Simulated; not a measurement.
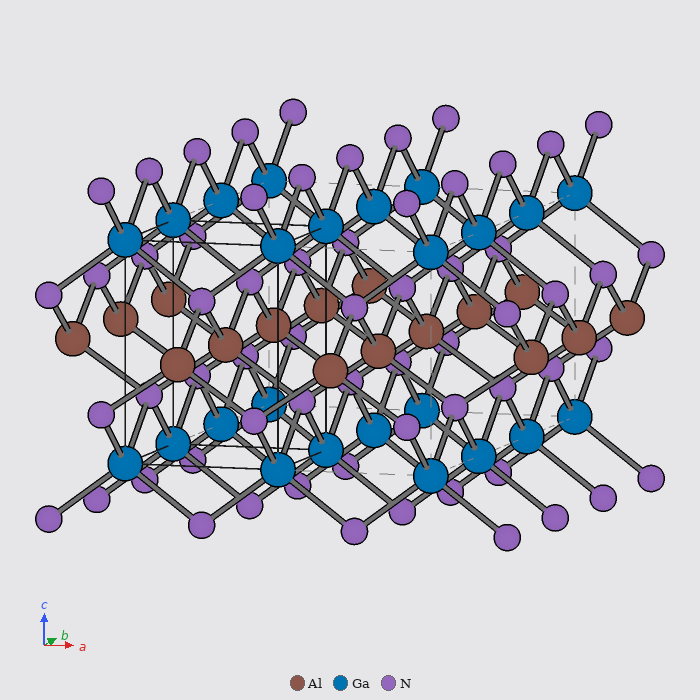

System AlGaN2 (space group P-4m2, No. 115); source of the atomic positions: the input geometry of an electronic-structure calculation (not necessarily at equilibrium).

Bonds are taken as Al–N below 2.1 Å and Ga–N below 2.2 Å; no other contact counts. The graph is simplified in the usual way: terminal and isolated atoms are pruned, two-connected atoms become edges.

What kind of net remains, and which atoms are its nodes?

A uninodal 4-connected, three-periodic net: Al, Ga and N are 4-connected nodes.

Does the net have a name?

It is the dia net, known from diamond, zinc blende and cristobalite.

Is the net interpenetrated?

It is a single net, without interpenetration.

Give the first six terms of the coordination sequence (nodes one, two, three … edges away).

Al, Ga and N: 4, 12, 24, 42, 64, 92.

The simplified net, drawn on the atoms' positions. Nodes are coloured by element. Short stubs are edges that leave the cut-out.

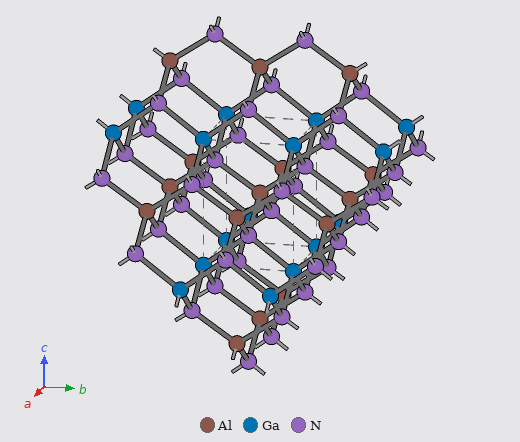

Time and hardware: a run of the PBE single point behind this (32 atoms in its input) took 4.9 s (wall time) on 4 threads of Intel Xeon Platinum 8375C (Ice Lake), with a peak memory of 1.2 GiB. The host was shared with other jobs. The program was a development build.
